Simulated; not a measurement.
Consider Si$_{15}$SbC$_{16}$ (cell with a defect).

```xyz
32
Lattice="-4.3797 -4.3797 4.3797 4.3797 -4.3797 -4.3797 4.3797 4.3797 4.3797" Properties=species:S:1:pos:R:3 pbc="T T T"
Sb    3.2848   -3.2848   -1.0949
Si    1.1298   -5.4398    3.2884
Si    1.0601   -3.2884    1.1298
Si    3.2884   -1.0601    1.1298
Si    1.0601   -3.2812    5.4398
Si    3.2848   -3.2848    3.2848
Si    5.4398   -1.1298    3.2884
Si   -3.2499   -3.2884    5.4398
Si   -1.0949   -3.2848    3.2848
Si    1.1298   -1.1298    3.2812
Si    3.2848    1.0949    3.2848
Si    1.0601   -1.0601    7.6609
Si    3.2812   -1.0601    5.4398
Si   -1.0985   -1.1298    5.5095
Si    1.1298    1.0985    5.5095
Si    3.2884    3.2499    5.4398
C     2.0886   -2.0886    0.1012
C    -0.0139   -4.3843    4.3658
C    -0.0139   -2.1853    2.2037
C     2.1853    0.0139    2.2037
C     4.3843    2.1760    2.2037
C     2.2037   -2.2037    4.3843
C     4.3843    0.0139    4.3658
C     0.1012   -6.4684    2.0886
C    -2.1760   -2.1853    4.3658
C     0.1012   -0.1012    4.4809
C     2.1853    2.1760    4.3658
C     4.3658   -4.3658    4.3843
C    -2.1760   -4.3843    2.2037
C     2.2037   -4.3658    2.1853
C     4.3658   -2.2037    2.1853
C     6.4684   -0.1012    2.0886
```

Spin-polarised.

Computed with DFT PBE, scalar-relativistic, plane waves, PAW.

What will maps of the valence pseudo-density and electron localisation function show?

Answer. Si–C (1.88 Å): ρ is about 0.9 e/Å³ halfway; the ELF peaks at about 0.95 between the atoms.
Sb–C (2.07 Å): ρ is about 0.82 e/Å³ halfway; the ELF peaks at about 0.80 in the valence shell of C, 0.7 Å from its nucleus, and is about 0.50 at the midpoint.

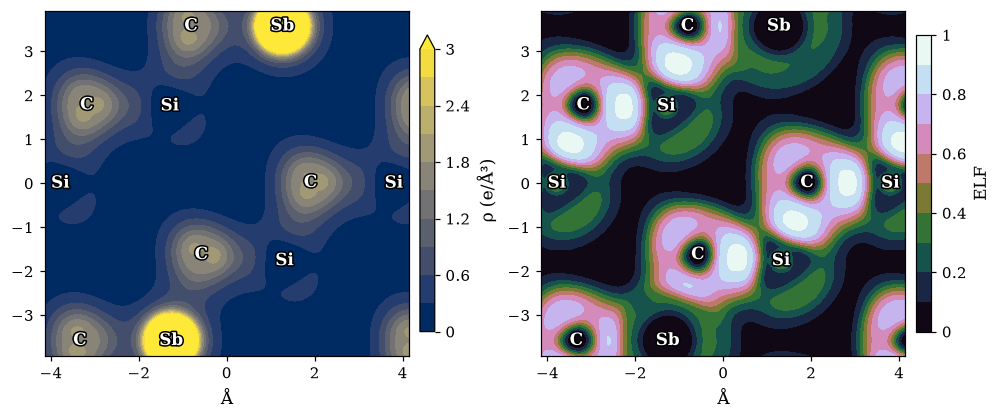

Computed valence pseudo-density and electron localisation function on the (11̄0) plane of the calculation cell, in this order. 

The PBE relaxation behind this (32 atoms in its input) took 17 s on 8 threads of Arm Neoverse V2, with a peak memory of 1 GiB. The command was `dft run input.yaml --threads 8 --pin off --max-ram 16384MiB --backend cpu --events-out ev --progress --plain --runs-dir out`. The host was shared, and the program was a development build.
